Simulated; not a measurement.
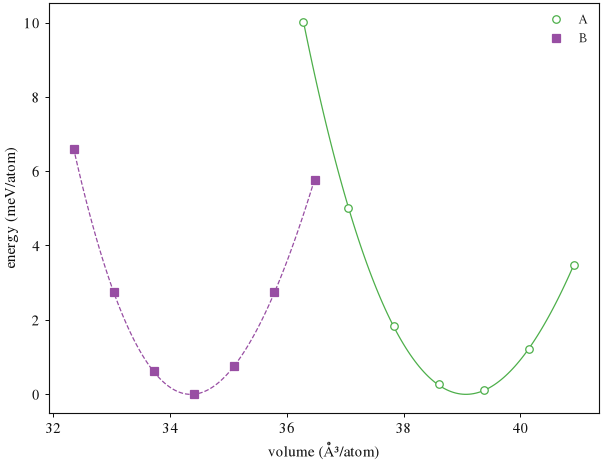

The figure compares two calculations of the energy against volume, each curve from its own zero. The first is for CsAu, space group Pm-3m (No. 221).

The cell holds 2 atoms.

How it was computed, with an electronic-structure code: all-electron LAPW DFT, no spin polarisation; energies at scaled volumes of the given cell, shape and fractions fixed, counted from the fit's minimum, third-order Birch-Murnaghan fit. Level: r2SCAN.

- k mesh: 6×6×6
- occupations: Fermi–Dirac
- smearing width: 0.05 eV
- potentials: all electron LAPW, scalar relativistic
- program settings: basis error eV/atom 0.001

In the second, Cs is replaced by Rb on all its sites, which gives RbAu in the same structure. The second calculation uses k mesh 7×7×7.

Which of A and B is the second calculation, and what did the change do?

Answer. B. The equilibrium volume falls from 39.07 to 34.36 Å³/atom (−12 %) and the bulk modulus rises from 14.0 to 16.0 GPa (+14 %).

For both, limits of the calculation: spin-orbit coupling left out, heavy elements.

V0 and the bulk modulus come from third-order Birch–Murnaghan fits.

Run times: of two timed runs behind this (r2SCAN equation of state; inputs of 2 atoms), the shorter took 41 s of wall time and the longer 76 s, on one thread of Intel Xeon 6975P-C (Granite Rapids) or Intel Xeon at 2.7 GHz. The hosts were shared, and the program was a development build.
